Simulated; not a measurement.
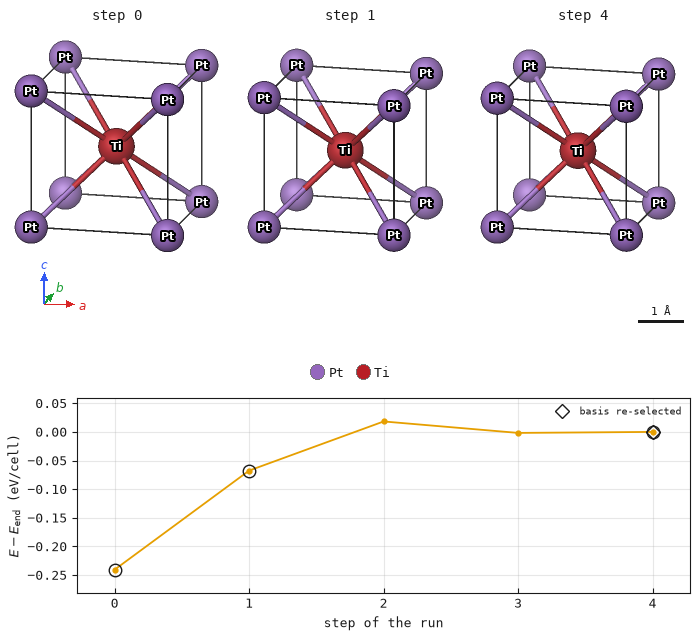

Frames of a relaxation of a crystal of TiPt (set up in Pm-3m), marked on the history of the run. A ball-and-stick model of the cell of the calculation, seen slightly off an axis.

The run lets cell and atoms move.

These are results of an electronic-structure code, Kohn-Sham DFT of a periodic cell, PBEsol, built-in PAW, not measurements.

The input:
```yaml
crystal:
  lattice:
    - [3.192, 0.0, 0.0]
    - [0.0, 3.192, 0.0]
    - [0.0, 0.0, 3.192]
  atoms:
    - { symbol: Pt, position: [0.0, 0.0, 0.0] }
    - { symbol: Ti, position: [0.5, 0.5, 0.5] }
hamiltonian:
  xc: pbesol
  pseudopotentials: { kind: paw }
kpoints:
  mp_grid: { grid: [8, 8, 8] }
scf:
  occupations: { method: fermi_dirac, width: 0.05 }
output:
  forces: true
  stress: true
  eigenvalues: true
relax:
  f_tol: 0.01
  max_steps: 40
  cell: { stress_tol: 0.05, p_target: 30.0 }
```

Launched with:
```bash
dft run input.yaml --threads 2 --pin off --max-ram 5632MiB --backend cpu --events-out ev --progress --plain --runs-dir out
```

Q: What happens along the run?

A: No atom moves by more than 0.005 Å relative to the cell. Cell: a = b = c 3.192 → 3.023 Å (−5.3 %). Volume −15.1 %. Among the contacts that change: Ti–Ti 3.192 → 3.023 Å, Pt–Ti 2.764 → 2.618 Å. The space group stays Pm-3m (No. 221). After 3 accepted moves (4 points after the start) the energy has risen by 0.241 eV per cell of the calculation. With the target pressure of 30 GPa, the enthalpy E + pV changes by −0.679 eV per cell of the calculation. All forces vanish by symmetry, so only the cell relaxes. Pressure: −8.78 GPa at the start and 30.01 GPa at the end. The SCF was repeated once at an unchanged geometry on a basis and grid sized afresh for the cell, which shifted the energy by 1.7 meV per cell of the calculation at most. From step 0 to 1: volume −13.9 %, energy +0.173 eV per cell of the calculation. From step 1 to 4: volume −1.4 %, energy +67.5 meV per cell of the calculation.

```json
{"step": "0", "E − E(0), meV/atom": "0.00", "pressure, GPa": "-8.78", "volume, Å³/atom": "16.261", "note": ""}
{"step": "1", "E − E(0), meV/atom": "86.50", "pressure, GPa": "25.64", "volume, Å³/atom": "13.997", "note": ""}
{"step": "2", "E − E(0), meV/atom": "129.39", "pressure, GPa": "31.23", "volume, Å³/atom": "13.755", "note": ""}
{"step": "3", "E − E(0), meV/atom": "119.38", "pressure, GPa": "29.98", "volume, Å³/atom": "13.807", "note": ""}
{"step": "4", "E − E(0), meV/atom": "120.26", "pressure, GPa": "30.01", "volume, Å³/atom": "13.807", "note": "same geometry, new basis"}
```

The PBEsol cell relaxation behind this (2 atoms in its input) took 5.2 s on 2 threads of Arm Neoverse V1, with a peak memory of 0.32 GiB. The host was shared, and the program was a development build.
